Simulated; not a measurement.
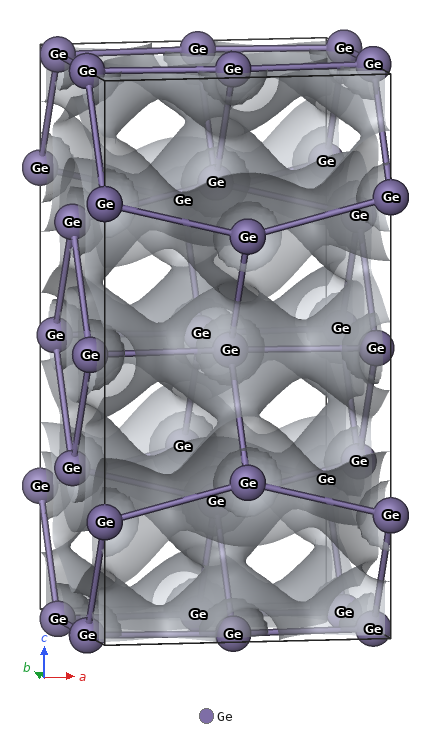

The picture shows: Ge. Isosurface of the ELF at 0.6 (grey), seen slightly off an axis. Core shells are left out. Sticks mark near contacts.

Space group Fmmm; a cell that goes back to a database of computed crystals (as listed there, or changed since), not necessarily the ambient phase; computed pressure about −3 GPa in this cell.

All numbers below come from Kohn-Sham DFT of a periodic cell, PBEsol, all-electron PAW datasets made for the crystal.

Core electrons are frozen (PAW), and the valence fields are smoothed inside the atomic spheres.

```xyz
16
Lattice="5.2610 0.0000 0.0000 0.0000 5.7715 0.0000 0.0000 0.0000 10.2313" Properties=species:S:1:pos:R:3 pbc="T T T"
Ge    2.6305    1.3072    0.0000
Ge    0.0000    4.1929    0.0000
Ge    0.0000    1.3072    5.1157
Ge    2.6305    4.1929    5.1157
Ge    0.0000    1.5786    0.0000
Ge    2.6305    4.4643    0.0000
Ge    2.6305    1.5786    5.1157
Ge    0.0000    4.4643    5.1157
Ge    0.0000    0.0000    2.2318
Ge    2.6305    2.8857    2.2318
Ge    2.6305    0.0000    7.3474
Ge    0.0000    2.8857    7.3474
Ge    2.6305    0.0000    2.8839
Ge    0.0000    2.8857    2.8839
Ge    0.0000    0.0000    7.9996
Ge    2.6305    2.8857    7.9996
```

**Describe the localisation domains.**

The ELF exceeds this value in one network that runs through the whole crystal, counted in one cell of 16 atoms. Regions shared between cells count once. There are no localised bonds or lone pairs at this value. Along the contacts the grid gives the following. Ge–Ge (2.61 Å): the ELF peaks at about 0.85 between the atoms. Ge–Ge (2.71 Å): the ELF peaks at about 0.85 between the atoms.

**Does the calculation make it a metal, or give it a gap?**

It is metallic or semimetallic at this level of theory: no gap opens.

Time and hardware: the run behind this (4 atoms in its input) took 8.3 s of wall time on 2 threads of Arm Neoverse V1, with a peak memory of 0.56 GiB. Command: `dft run input.yaml --threads 2 --pin off --max-ram 8192MiB --backend cpu --events-out ev --progress --plain --runs-dir out`. The host was shared with other jobs. The program was a development build.
